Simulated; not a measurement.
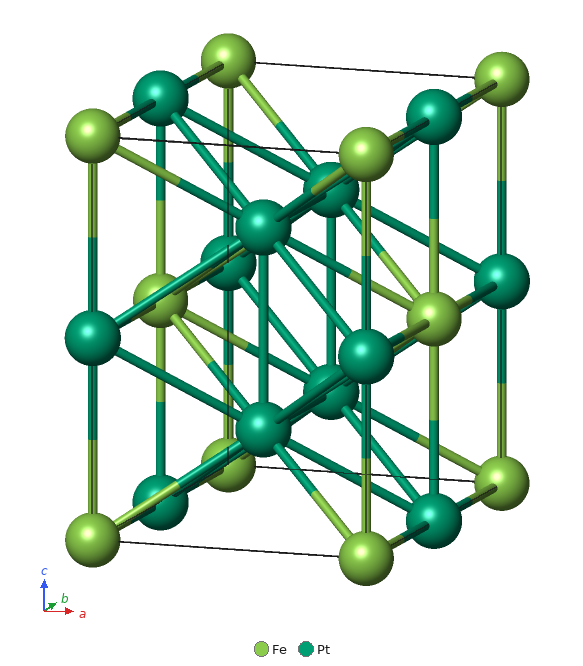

Crystal structure, ball-and-stick style, seen slightly off an axis. The parallelepiped is the unit cell.

FePt3, a = 3.892 Å, b = 5.532 Å, c = 5.532 Å, α = 90.00°, β = 90.00°, γ = 90.00°. Strictly the space group is P4/mmm (No. 123, within 0.01 Å). It is a distorted form of a primitive cubic structure, space group Pm-3m (No. 221) within 0.25 Å: Cu₃Au (L1₂) type. Origin of the cell: a structure as deposited in the Crystallography Open Database. Earlier steps of the study, as a rule a relaxation of our own, may have changed the cell and positions, so they can lie some per cent off the listed ones. The program was used for an electronic-structure calculation on it.

This one geometry was computed with an electronic-structure code (DFT, plane waves, PAW) at four levels of theory: LDA, r2SCAN, PBE and PBEsol.

Q: Which level gives the highest pressure at this volume, and what does that say about its equilibrium volume?

A: Highest: PBE (0.0 GPa), which points to the largest equilibrium volume. Lowest, with the smallest volume: LDA (-15.3 GPa). Levels within 0.5 GPa of each other can't be told apart.

Q: How does the band gap change with the level of theory?

A: All levels give a metal.

Q: Collect the results in a table.

A:
| level | cutoff (eV) | k-mesh of the run's cell | gap (eV) | pressure (GPa) | absolute moment (μB/atom) |
| --- | --- | --- | --- | --- | --- |
| LDA | 420 | 10×10×5 | metal | -15.3 | 0.87 |
| r2SCAN | 500 | 10×10×5 | metal | -4.1 | 0.99 |
| PBE | 420 | 10×10×5 | metal | 0.0 | 0.90 |
| PBEsol | 420 | 10×10×5 | metal | -9.6 | 0.90 |

Gaps are taken on the k-mesh, the band path or extra points of each run.

Time and hardware: 4 timed runs behind this (inputs of 8 atoms) took 32 s to 5 min of wall time each, on 4 threads of Arm Neoverse V2. Among them: PBEsol single point, 32 s; LDA single point, 35 s; r2SCAN single point, 2.1 min. Launch command: `dft run input.yaml --threads 4 --pin off --max-ram 7168MiB --backend cpu --events-out ev --progress --plain --runs-dir out`. This isn't a like-for-like benchmark. The hosts were shared, and the program was a development build.
